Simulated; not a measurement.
System: MnRh, space group Pm-3m (No. 221).

Starting cell:
```xyz
2
Lattice="3.0440 0.0000 0.0000 0.0000 3.0440 0.0000 0.0000 0.0000 3.0440" Properties=species:S:1:pos:R:3 pbc="T T T"
Mn    0.0000    0.0000    0.0000
Rh    1.5220    1.5220    1.5220
```

Computed with an electronic-structure code: all atoms of one element of a crystal moved along a line, all else fixed, by plane-wave density functional theory with PAW datasets, free energies less that of the undisturbed cell, pressure positive in compression; scalar-relativistic. Level: r2SCAN, collinear spin.

wave cutoff 500 eV; k mesh 16×16×16; occupations Gaussian; smearing width 0.15 eV; k shift (0, 0, 0) (mesh steps); start as given; moved element Mn; direction (−1, 0, 0) (Cartesian unit vector).

The points at displacement −0.15, −0.05, 0.1 and 0.2 follow from computed ones by symmetry.

Describe the result: the energy change, force along the direction (sum over moved atoms), pressure and total moment against displacement. The displacement takes the values −0.200, −0.150, −0.100, −0.050, 0.000, 0.025, 0.050, 0.075, 0.100, 0.125, 0.150, 0.175, 0.200 Å.

The energy rises on both sides of the starting structure, which is therefore the lowest of these points. The energy change is 0.1292 eV/cell at displacement −0.200 Å and 0.1292 eV/cell at 0.200 Å; the lowest computed point is at displacement 0.000 Å (0.0000 eV/cell), in a single well. The force along the direction (sum over moved atoms) falls from 1.27 eV/Å at displacement −0.200 Å to −1.27 eV/Å at 0.200 Å, and changes sign near 0.000 Å. The pressure goes from −1.007 GPa at displacement −0.200 Å to −1.007 GPa at 0.200 Å, not monotonically, with a low of −3.411 GPa at 0.000 Å. The total moment goes from 4.177 μB/cell at displacement −0.200 Å to 4.177 μB/cell at 0.200 Å, not monotonically, with a high of 4.197 μB/cell at 0.000 Å.

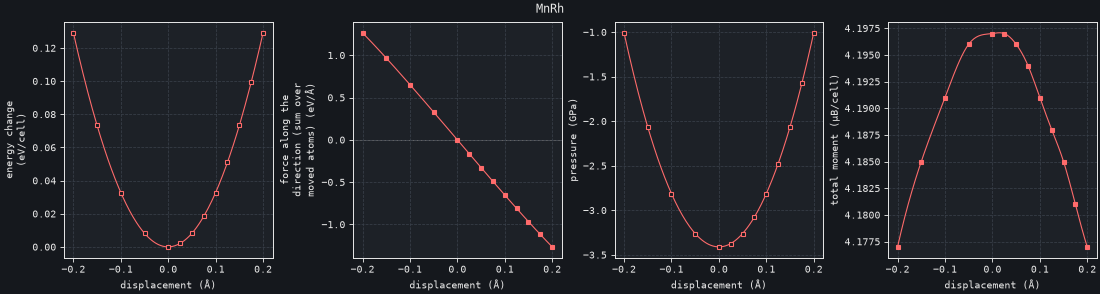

Keep in mind: reference crystal is not relaxed; state may not be the lowest.

Cost: 9 of the runs behind this (r2SCAN single point; inputs of 2 atoms) needed 39 s to 2.9 min of wall time each (median 1.7 min), on one thread of virtual AMD Turin (Zen 5). Launch command: `dft run input.yaml --threads 1 --pin off --max-ram 2560MiB --backend cpu --events-out ev --progress --plain --runs-dir out`. The hosts were shared, so the times are rough. The program was a development build.
